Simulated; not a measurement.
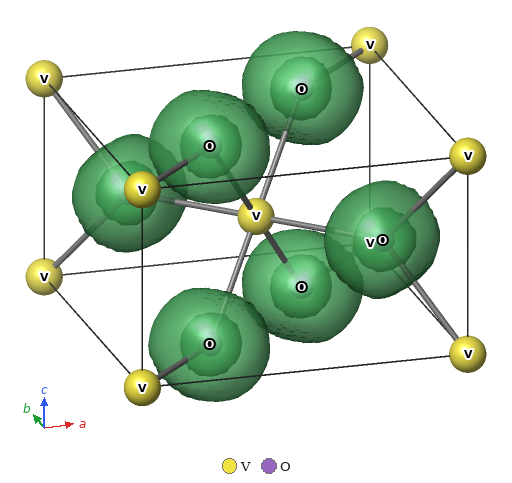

Figure. VO₂. Isosurface of the electron localisation function at 0.75 (green), seen at an oblique angle. Only the valence region is drawn (cores and ρ < 0.01 e/Å³ removed). Sticks mark near contacts.

Space group P4₂/mnm; computed pressure about −8 GPa in this cell; spin-polarised.

Theory: DFT PBEsol, scalar-relativistic, plane waves, PAW.

Core electrons are frozen (PAW), and the valence fields are smoothed inside the atomic spheres.

The calculation's input:

```
crystal:
  lattice:
    - [4.5818077882, 0.0, 0.072609918]
    - [0.0, 2.8383342581, 0.0]
    - [-0.0721984834, 0.0, 4.5843153238]
  atoms:
    - { symbol: V, position: [0.0, 0.0, 0.0], spin: 0.92 }
    - { symbol: V, position: [0.5, 0.5, 0.5], spin: 0.92 }
    - { symbol: O, position: [0.7998225167, 0.5, 0.1998137912] }
    - { symbol: O, position: [0.2001774833, 0.5, 0.8001862088] }
    - { symbol: O, position: [0.7001915453, 0.0, 0.6998119825] }
    - { symbol: O, position: [0.2998084547, 0.0, 0.3001880175] }
basis:
  ecutwfc: 420
kpoints:
  mp_grid: { grid: [8, 12, 8] }
  band_path:
    path:
      - [[0.0, 0.0, 0.0], [-0.5, 0.0, -4.922e-05], [-0.5, 0.0, -0.50004922], [0.0, 0.0, -0.5], [0.0, 0.0, 0.0], [0.0, -0.5, 0.0], [-0.5, -0.5, -4.922e-05], [-0.5, -0.5, -0.50004922], [0.0, -0.5, -0.5], [0.0, -0.5, 0.0]]
      - [[-0.5, 0.0, -4.922e-05], [-0.5, -0.5, -4.922e-05]]
      - [[0.0, 0.0, -0.5], [0.0, -0.5, -0.5]]
      - [[-0.5, 0.0, -0.50004922], [-0.5, -0.5, -0.50004922]]
    npoints: 14
hamiltonian:
  xc: pbesol
scf:
  occupations: { method: gaussian, width: 0.1 }
  n_extra_bands: 15
output:
  forces: true
  stress: true
  eigenvalues: true
  populations: true
  dos: { projected: true, de: 0.02, nscf_kmesh: { grid: [12, 18, 12] } }
  bader: true
  write_density: true
  write_potential: true
  elf: true
  volumetric_format: npy
magnetization:
  spin_polarized: true
```

Run with:

```sh
dft run input.yaml --threads 2 --pin off --max-ram 5120MiB --backend cpu --events-out ev --progress --plain --runs-dir out
```

Below, planes, directions and counts refer to the conventional cell (a = 4.58 Å, b = 4.58 Å, c = 2.84 Å, α = 90.00°, β = 90.00°, γ = 89.99°).

What do the ELF domains correspond to?

Answer. The surface consists of four regions wrapped around O (the valence shell of each), counted in one cell of 6 atoms. Regions shared between cells count once. Profiles from the grid: V–O (1.92 Å): the ELF peaks at about 0.80 in the valence shell of O, 0.6 Å from its nucleus, and is about 0.20 at the midpoint (no shared electron pair shows on this line).

What Bader charges does the calculation give?

Answer. Electrons move from V towards O. Bader charges: V +2.09 and O −1.05 e.

Cost: the PBEsol single point behind this (6 atoms in its input) took 2.5 min of wall time on 2 threads of Arm Neoverse V1, with a peak memory of 1.5 GiB. The host was shared with other jobs. The program was a development build.
